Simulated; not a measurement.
# Ni: one change and its effect

System: Ni (1 atom in the cell).
Method of run 1: DFT, r2SCAN, PAW, plane waves, scalar-relativistic, no spin polarisation.

The structure derives from an entry of the Crystallography Open Database. Text and figures count atoms from 1; the logs count them from 0 in places.

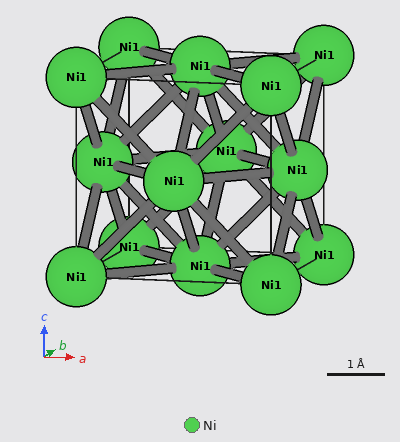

**Figure 1.** The input geometry (ball-and-stick view of the cell 4 times as large as that of the calculation, set on its symmetry axes, seen slightly off an axis; atoms are numbered from 1 in the order of the input). Near neighbours in the crystal (not all of them lie inside the picture): Ni has 12 Ni at 2.51 Å.

### The input, run 1
```yaml
crystal:
  lattice:
    - [0.0, 1.77565, 1.77565]
    - [1.77565, 0.0, 1.77565]
    - [1.77565, 1.77565, 0.0]
  atoms:
    - { symbol: Ni, position: [0.0, 0.0, 0.0] }
hamiltonian:
  xc: r2scan
  pseudopotentials: { kind: paw }
basis:
  ecutwfc: 500
kpoints:
  mp_grid: { grid: [13, 13, 13] }
scf:
  occupations: { method: fermi_dirac, width: 0.1 }
  lower_state_search: "off"
  algorithm: density_mixing
  max_iter: 70
  mixing: { algorithm: anderson, ndim: 8, beta: 1.0, preconditioner: kerker }
output:
  forces: true
  stress: true
```

Command:
```bash
dft run input.yaml --threads 2 --pin off --max-ram 5120MiB --backend cpu --events-out ev --progress --plain --runs-dir out
```

Hardware: 2 threads of Arm Neoverse V1, 24 GiB of memory available, shared host.

### Output, shortened to warnings, some set-up lines, iterations and results (run 1)
```
Basis set: ecut = 500 eV, 283 PW (Γ), exchange–correlation on 80×80×80 points (64 copies of the dense FFT grid, shifted against one another)
Symmetry: 48 space group operations
k-points: 84 of 2197
Initial density: superposition of atomic densities (neutral atoms: chi_scale 0, normalization atom), corrected by the library's trained network
[...]
SCF iter   1: F=-5845.164962 eV  HF=-5845.127266 eV  |F-HF|=3.77e-2  |Δ(HF+E_count)|=         —  Δρ=2.00e-2  dr2=2.53e-2  dr2_τ=2.79e-2  ethr=1.77e-3  ⟨swp⟩=5.4  Hψ=6045  …
SCF iter   2: F=-5845.161486 eV  HF=-5845.178176 eV  |F-HF|=1.67e-2  |Δ(HF+E_count)|=   5.09e-2  Δρ=1.55e-2  dr2=1.05e-2  dr2_τ=4.66e-4  ethr=1.40e-4  ⟨swp⟩=2.7  Hψ=3273  …
SCF iter   3: F=-5845.144702 eV  HF=-5845.182963 eV  |F-HF|=3.83e-2  |Δ(HF+E_count)|=   4.79e-3  Δρ=2.36e-2  dr2=3.31e-2  dr2_τ=1.51e-4  ethr=5.84e-5  ⟨swp⟩=2.5  Hψ=2602  …
SCF iter   4: F=-5845.173935 eV  HF=-5845.174886 eV  |F-HF|=9.51e-4  |Δ(HF+E_count)|=   8.08e-3  Δρ=2.86e-3  dr2=5.19e-4  dr2_τ=8.74e-6  ethr=5.84e-5  ⟨swp⟩=2.3  Hψ=2512  …
SCF iter   5: F=-5845.173966 eV  HF=-5845.174904 eV  |F-HF|=9.37e-4  |Δ(HF+E_count)|=   1.72e-5  Δρ=3.85e-3  dr2=8.62e-4  dr2_τ=3.61e-6  ethr=2.89e-6  ⟨swp⟩=2.0  Hψ=2386  …
SCF iter   6: F=-5845.174690 eV  HF=-5845.174705 eV  |F-HF|=1.47e-5  |Δ(HF+E_count)|=   1.99e-4  Δρ=5.60e-4  dr2=2.01e-5  dr2_τ=4.66e-8  ethr=2.89e-6  ⟨swp⟩=2.2  Hψ=1973  …
SCF iter   7: F=-5845.174693 eV  HF=-5845.174698 eV  |F-HF|=4.93e-6  |Δ(HF+E_count)|=   7.06e-6  Δρ=2.64e-4  dr2=3.92e-6  dr2_τ=2.90e-8  ethr=1.12e-7  ⟨swp⟩=1.1  Hψ=1114  …
SCF iter   8: F=-5845.174697 eV  HF=-5845.174697 eV  |F-HF|=2.16e-8  |Δ(HF+E_count)|=   1.10e-6  Δρ=2.61e-5  dr2=4.61e-8  dr2_τ=2.29e-10  ethr=5.56e-10  ⟨swp⟩=4.1  Hψ=5127  …
SCF 1 converged in 8 iterations: F = -5845.174697 eV  dr2 = 4.61e-8
SCF converged after 8 iterations
Stability not checked: this state was not tested for a lower state beside it, because the mixer in use, unlike msr1, does not test its closes by its own steps (another_mixer; see scf.mixing.algorithm and scf.lower_state_search)
Free energy (F): -5845.174697 eV
Harris-Foulkes:  -5845.174697 eV  (|F-HF|=2.16e-8)
Internal energy: -5845.086192 eV  (E = F + TS)
E sigma→0 (E₀):  -5845.130444 eV
Entropy (-TS):   -0.088505 eV (-88.505 meV/atom)
Fermi energy:    17.120894 eV
--- Per-component energies (eV) ---
  E_band       = -319.298592
  E_kinetic    = 281.614146
  E_local      = -3493.338576  (includes V_loc(G=0)·N_el)
  E_nonlocal   = 641.542447
  E_hartree    = 1460.471640
  E_xc         = -78.214153
  E_vxc        = -116.047047  (∫ρ·V_xc dr)
  E_paw        = -1645.203316  (= ΣΔE_a)
  E_vpaw       = -562.604527  (= ΣTr[D̂ρ^β])
  E_aug_tail   = 0.000216  (compensation charges beyond the density's cutoff)
  E_vtau       = 8.574841  (kinetic-family band-sum trace: ∫τ·v_τ [+ j·A + Jᵃ·Aᵃ] dr)
  E_ewald      = -3011.658527
  E_core_change = -0.300069  (= ΣΔE_core)
  E_smearing   = -0.088505  (= −TS)
  E_closure    = 0.000000  (closes the sum)
  Σ components = -5845.174697   (vs F -5845.174697, Δ=0.00e0)
--- Forces (eV/Å), atoms counted from 1 ---
  atom   1  Ni    -0.00000000     0.00000000     0.00000000
  max |Σ_I F_I| component: 4.11e-33 eV/Å
--- Stress (GPa, compression-positive) ---
      -13.818181      -0.000000       0.000000
        0.000000     -13.818181       0.000000
       -0.000000      -0.000000     -13.818181
  P = ⅓ Tr σ = -13.8182 GPa (-138.182 kbar)
```

The input of run 2 differs as follows (lines with − go, lines with + come):
```diff
-  mixing: { algorithm: anderson, ndim: 8, beta: 1.0, preconditioner: kerker }
+  mixing: { algorithm: broyden, beta: 0.7, preconditioner: ldos }
```

What does this change do to the results?

Both reach the same energy, so the change doesn't alter the result. The SCF takes 7 iterations against 8.

### Output, shortened to warnings, some set-up lines, iterations and results (run 2)
```
Basis set: ecut = 500 eV, 283 PW (Γ), exchange–correlation on 80×80×80 points (64 copies of the dense FFT grid, shifted against one another)
Symmetry: 48 space group operations
k-points: 84 of 2197
Initial density: superposition of atomic densities (neutral atoms: chi_scale 0, normalization atom), corrected by the library's trained network
[...]
SCF iter   1: F=-5845.164962 eV  HF=-5845.127266 eV  |F-HF|=3.77e-2  |Δ(HF+E_count)|=         —  Δρ=2.00e-2  dr2=2.53e-2  dr2_τ=2.79e-2  ethr=1.77e-3  ⟨swp⟩=5.4  Hψ=6045  …
SCF iter   2: F=-5845.161974 eV  HF=-5845.177791 eV  |F-HF|=1.58e-2  |Δ(HF+E_count)|=   5.05e-2  Δρ=1.46e-2  dr2=1.14e-2  dr2_τ=2.53e-4  ethr=1.40e-4  ⟨swp⟩=2.5  Hψ=3041  …
SCF iter   3: F=-5845.160987 eV  HF=-5845.178373 eV  |F-HF|=1.74e-2  |Δ(HF+E_count)|=   5.82e-4  Δρ=1.78e-2  dr2=1.97e-2  dr2_τ=5.45e-5  ethr=6.34e-5  ⟨swp⟩=2.0  Hψ=2441  …
SCF iter   4: F=-5845.173913 eV  HF=-5845.174895 eV  |F-HF|=9.82e-4  |Δ(HF+E_count)|=   3.48e-3  Δρ=4.28e-3  dr2=1.17e-3  dr2_τ=3.98e-6  ethr=6.34e-5  ⟨swp⟩=2.3  Hψ=2116  …
SCF iter   5: F=-5845.174666 eV  HF=-5845.174705 eV  |F-HF|=3.92e-5  |Δ(HF+E_count)|=   1.90e-4  Δρ=8.42e-4  dr2=4.07e-5  dr2_τ=2.42e-7  ethr=6.48e-6  ⟨swp⟩=2.1  Hψ=1837  …
SCF iter   6: F=-5845.174696 eV  HF=-5845.174697 eV  |F-HF|=9.24e-7  |Δ(HF+E_count)|=   8.27e-6  Δρ=1.40e-4  dr2=1.11e-6  dr2_τ=6.28e-9  ethr=2.26e-7  ⟨swp⟩=2.5  Hψ=1727  …
SCF iter   7: F=-5845.174697 eV  HF=-5845.174697 eV  |F-HF|=3.02e-9  |Δ(HF+E_count)|=   1.49e-7  Δρ=7.99e-6  dr2=3.50e-9  dr2_τ=3.53e-10  ethr=5.56e-10  ⟨swp⟩=3.9  Hψ=4951  …
SCF 1 converged in 7 iterations: F = -5845.174697 eV  dr2 = 3.50e-9
SCF converged after 7 iterations
Stability not checked: this state was not tested for a lower state beside it, because the mixer in use, unlike msr1, does not test its closes by its own steps (another_mixer; see scf.mixing.algorithm and scf.lower_state_search)
Free energy (F): -5845.174697 eV
Harris-Foulkes:  -5845.174697 eV  (|F-HF|=3.02e-9)
Internal energy: -5845.086193 eV  (E = F + TS)
E sigma→0 (E₀):  -5845.130445 eV
Entropy (-TS):   -0.088504 eV (-88.504 meV/atom)
Fermi energy:    17.120660 eV
--- Per-component energies (eV) ---
  E_band       = -319.302673
  E_kinetic    = 281.613665
  E_local      = -3493.355276  (includes V_loc(G=0)·N_el)
  E_nonlocal   = 641.547534
  E_hartree    = 1460.485088
  E_xc         = -78.213535
  E_vxc        = -116.046095  (∫ρ·V_xc dr)
  E_paw        = -1645.205289  (= ΣΔE_a)
  E_vpaw       = -562.603409  (= ΣTr[D̂ρ^β])
  E_aug_tail   = 0.000216  (compensation charges beyond the density's cutoff)
  E_vtau       = 8.574753  (kinetic-family band-sum trace: ∫τ·v_τ [+ j·A + Jᵃ·Aᵃ] dr)
  E_ewald      = -3011.658527
  E_core_change = -0.300069  (= ΣΔE_core)
  E_smearing   = -0.088504  (= −TS)
  E_closure    = -0.000000  (closes the sum)
  Σ components = -5845.174697   (vs F -5845.174697, Δ=0.00e0)
--- Forces (eV/Å), atoms counted from 1 ---
  atom   1  Ni     0.00000000     0.00000000    -0.00000000
  max |Σ_I F_I| component: 1.15e-31 eV/Å
--- Stress (GPa, compression-positive) ---
      -13.814535       0.000000       0.000000
       -0.000000     -13.814535       0.000000
        0.000000       0.000000     -13.814535
  P = ⅓ Tr σ = -13.8145 GPa (-138.145 kbar)
```

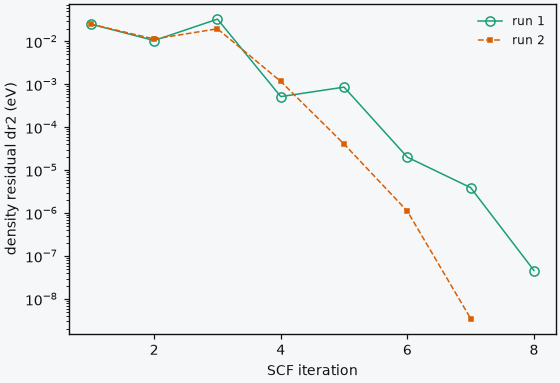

**Figure 2.** Convergence of the two runs: density residual dr2 against the SCF iteration. Run 1 takes 8 iterations in all, and run 2 takes 7.

### The two runs side by side

| quantity | run 1 | run 2 |
| --- | --- | --- |
| outcome | converged | converged |
| free energy per atom (eV) | −5845.1747 | −5845.1747 |
| energy per atom, smearing taken to zero (eV) | −5845.1304 | −5845.1304 |
| pressure (GPa) | −13.82 | −13.81 |
| largest force (eV/Å) | 0.000 | 0.000 |
| SCF iterations | 8 | 7 |
| irreducible k-points | 84 | 84 |
| plane waves at Γ | 283 | 283 |
| wall time (shared host) | 1.3 s | 1.3 s |

For both runs: The run has no spin polarisation, so a magnetic state may lie lower. The cell is under a tension of 13.8 GPa at this level, so it is not at its volume of zero pressure.
